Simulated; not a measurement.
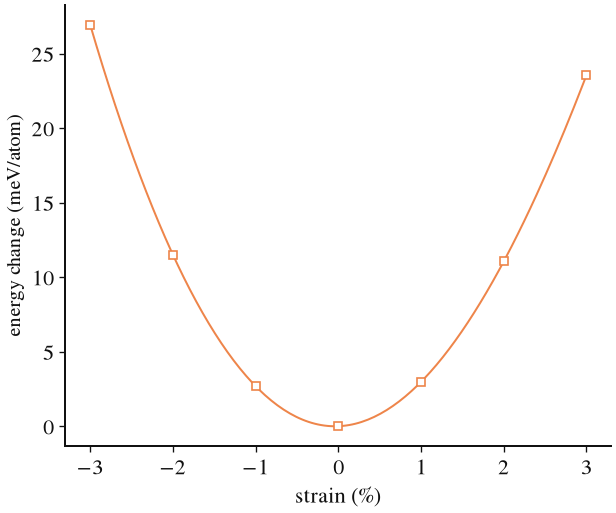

Plotted: energy change against strain for TiAl₃, space group I4/mmm (No. 139).

Starting cell:
```yaml
crystal:
  lattice:
    - [3.82400, 0.00000, 0.00000]
    - [0.00000, 3.82400, 0.00000]
    - [0.00000, 0.00000, 8.56383]
  atoms:
    - { symbol: Ti, position: [0.00000, 0.00000, 0.00000] }
    - { symbol: Ti, position: [0.50000, 0.50000, 0.50000] }
    - { symbol: Al, position: [0.50000, 0.50000, 0.00000] }
    - { symbol: Al, position: [0.00000, 0.50000, 0.25000] }
    - { symbol: Al, position: [0.50000, 0.00000, 0.25000] }
    - { symbol: Al, position: [0.00000, 0.00000, 0.50000] }
    - { symbol: Al, position: [0.50000, 0.00000, 0.75000] }
    - { symbol: Al, position: [0.00000, 0.50000, 0.75000] }
```

Computed with an electronic-structure code: energy, stress and cell of a relaxed crystal along a series of strains, atoms and what the cell freedom names relaxed within the symmetry; stress is positive in compression; plane waves with PAW datasets, Γ-centred k mesh; energies extrapolated to zero smearing. Level: r2SCAN, no spin polarisation.

- wave cutoff: 500 eV
- k mesh: 10×10×4
- occupations: Gaussian
- smearing width: 0.1 eV
- strain kind: biaxial in the ab plane
- cell freedom: length and tilt of c free

From this curve and the settings, what does the calculation give for the volume change, c/a and stress xx at the same points?

The volume change rises from −4.84 % at strain −3 % to 4.68 % at 3 %. The c/a falls from 2.3350 at strain −3 % to 2.1454 at 3 %. The stress xx falls from 9.87 GPa at strain −3 % to −7.25 GPa at 3 %, and changes sign near 0 %.

| strain (%) | volume change (%) | c/a | stress xx (GPa) |
| --- | --- | --- | --- |
| −3 | −4.84 | 2.3350 | 9.87 |
| −2 | −3.22 | 2.3027 | 6.24 |
| −1 | −1.61 | 2.2710 | 2.92 |
| 0 | 0.00 | 2.2395 | −0.08 |
| 1 | 1.62 | 2.2088 | −2.79 |
| 2 | 3.17 | 2.1772 | −5.16 |
| 3 | 4.68 | 2.1454 | −7.25 |

Wall-clock times with 8 atoms in the input: r2SCAN single point, 28 s; r2SCAN cell relaxation (6 runs), 96 s to 1.8 min each. They ran on one thread of Intel Xeon Platinum 8488C (Sapphire Rapids). Launch command: `dft run input.yaml --threads 1 --pin off --max-ram 2560MiB --backend cpu --events-out ev --progress --plain --runs-dir out`. The times give a sense of scale, and aren't a controlled comparison. The hosts were shared, so the times are rough. The program was a development build.
